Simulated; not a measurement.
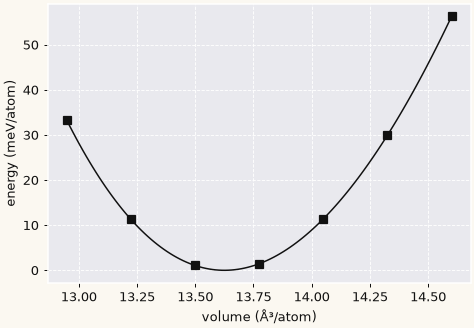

The plot gives the computed energy against volume for Ta₂C, space group P-3m1 (No. 164).

The given structure:
```xyz
3
Lattice="3.1059 0.0000 0.0000 -1.5530 2.6898 0.0000 0.0000 0.0000 4.9464" Properties=species:S:1:pos:R:3 pbc="T T T"
Ta    1.5530    0.8966    3.6999
Ta    0.0000    1.7932    1.2465
C     0.0000    0.0000    0.0000
```

Method: plane-wave DFT, no spin polarisation; energies at scaled volumes of the given cell, shape and fractions fixed, counted from the fit's minimum, third-order Birch-Murnaghan fit. Level: PBEsol.

k mesh 10×10×6; occupations Fermi–Dirac; smearing width 0.05 eV; potentials built-in PAW; wave cutoff 420 eV; density cutoff 1680 eV.

From this curve and the settings, what does the calculation give for the pressure at the same points?

The pressure falls from 16.45 GPa at volume 12.95 Å³/atom to −17.42 GPa at 14.60 Å³/atom, and changes sign near 13.63 Å³/atom.

| volume (Å³/atom) | pressure (GPa) |
| --- | --- |
| 12.95 | 16.45 |
| 13.22 | 9.24 |
| 13.50 | 2.75 |
| 13.77 | −3.11 |
| 14.05 | −8.38 |
| 14.33 | −13.14 |
| 14.60 | −17.42 |

Caveats: the atomic fractions, and in a volume scan the shape, are frozen while scaling, which makes layered, chain and framework solids too stiff.

A run of the PBEsol equation of state behind this (3 atoms in its input) took 51 s of wall time on one thread of Intel Xeon at 2.3 GHz. The host was shared, so the time is rough. The program was a development build.
